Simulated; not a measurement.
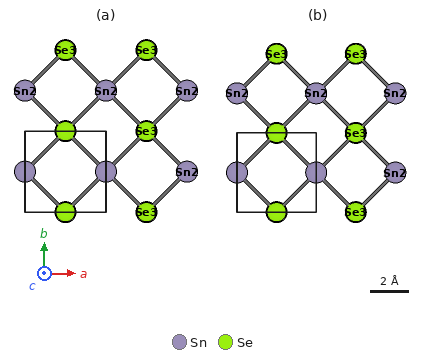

The structure of crystalline SnSe (set up in P4/nmm) before (left) and after (right) a relaxation, at one scale.

The picture is a ball-and-stick view of the cell of the calculation, repeated 2 × 2 × 1 with one cell outlined, seen along the c axis.

Computed with DFT LDA, scalar-relativistic, plane waves, PAW.

Input file:
```yaml
crystal:
  lattice:
    - [4.2853274191, 0.0, 0.0]
    - [0.0, 4.2853274191, 0.0]
    - [0.0, 0.0, 10.99069213]
  atoms:
    - { symbol: Sn, position: [0.5, 0.0, 0.37222911] }
    - { symbol: Sn, position: [0.0, 0.5, 0.62777089] }
    - { symbol: Se, position: [0.5, 0.0, 0.61603949] }
    - { symbol: Se, position: [0.0, 0.5, 0.38396051] }
basis:
  ecutwfc: 420
kpoints:
  mp_grid: { grid: [6, 6, 4] }
hamiltonian:
  xc: lda
scf:
  occupations: { method: gaussian, width: 0.02 }
output:
  forces: true
  stress: true
  eigenvalues: true
  write_density: true
  write_potential: true
  elf: true
  volumetric_format: npy
relax:
  adjacent_minimum: "off"
  f_tol: 0.005
  max_steps: 80
  cell: { stress_tol: 0.05 }
```

Run as
```bash
dft run input.yaml --threads 2 --pin off --max-ram 5120MiB --backend cpu --events-out ev --progress --plain --runs-dir out
```

### Summarise the run.

The energy falls by 65.8 meV per cell of the calculation in 4 accepted moves (5 points after the start). The largest force component goes from 0.24 to 0.0015 eV/Å. The pressure goes from −1.41 to 0.00 GPa. At 1 point the geometry stayed and the basis and grid were re-selected for the new cell (energy shift of 0.9 meV per cell of the calculation at most each time). The largest moves relative to the cell, 0.065 Å, are those of Sn1 and Sn2. Sn2 goes along −c. Largest moves by element: Sn 0.065 Å, Se 0.063 Å. Cell: a = b 4.285 → 4.190 Å (−2.2 %), c 10.991 → 10.980 Å (−0.1 %). Volume −4.5 %. Some distances before and after: Sn1–Se4 3.033 → 2.963 Å, Sn1–Se3 2.680 → 2.675 Å. Among the angles between lasting bonds that change: Sn2–Se3–Sn2 175.1° → 180.0°, Se4–Sn1–Se4 175.1° → 180.0°, Sn1–Se3–Sn2 92.4° → 90.0°. The space group stays P4/nmm (No. 129).

Limits of the set-up: without a dispersion correction the spacing of layers or molecules that only dispersion holds together is unreliable.
